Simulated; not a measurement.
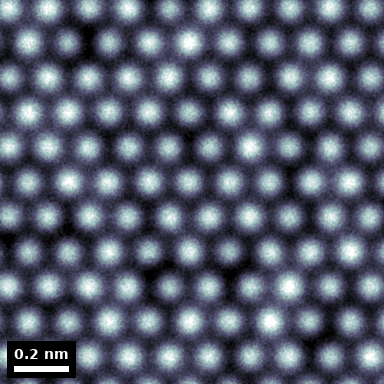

An image along [111] of one of the structures below (computed or model cells, partly hypothetical, each in its standard cell). The image is simulated as a sum over atoms of Z^1.7, blurred by a 1.05 Å probe (no channelling). The probe carries 15 % of its weight in a tail 2.5 times as wide. Shot noise and the speckle of an amorphous layer were added.

A. SnO
Space group P4/nmm:1 (No. 129). a = 3.849 Å, b = 3.849 Å, c = 4.894 Å, α = 90.00°, β = 90.00°, γ = 90.00°
| atom | site | symmetry | x | y | z |
| --- | --- | --- | --- | --- | --- |
| Sn | 2c | 4mm | 0.5000 | 0.0000 | 0.2377 |
| O | 2a | -4m2 | 0.0000 | 0.0000 | 0.0000 |

B. SiNi
Space group P2_13 (No. 198). a = 4.497 Å, b = 4.497 Å, c = 4.497 Å, α = 90.00°, β = 90.00°, γ = 90.00°
```
atom  site  symmetry       x       y       z
  Ni    4a       .3.  0.1470  0.1470  0.1470
  Si    4a       .3.  0.8601  0.8601  0.8601
```

C. Si2Ni
Space group Fm-3m (No. 225). a = 5.395 Å, b = 5.395 Å, c = 5.395 Å, α = 90.00°, β = 90.00°, γ = 90.00°
```csv
atom,site,symmetry,x,y,z
Ni,4a,m-3m,0.0000,0.0000,0.0000
Si,8c,-43m,0.2500,0.7500,0.7500
```

D. Ni
Space group Fm-3m (No. 225). a = 3.595 Å, b = 3.595 Å, c = 3.595 Å, α = 90.00°, β = 90.00°, γ = 90.00°
```tsv
atom	site	symmetry	x	y	z
Ni	4a	m-3m	0.0000	0.0000	0.0000
```

### Which structure was imaged?

D, Ni. Along [111] the projected cells are A 3.27 × 3.27 Å, 112°; B 3.67 × 3.67 Å, 120°; C 2.20 × 2.20 Å, 120°; D 1.47 × 1.47 Å, 120°. The image repeats as D does.

Structure D: the input geometry of an electronic-structure calculation (not necessarily at equilibrium).

Cost: 4 timed runs behind this took 3 s to 2.1 min of wall time each, on 2 threads of Arm Neoverse V2 (where recorded). Some hosts were shared with other jobs. The program was a development build.
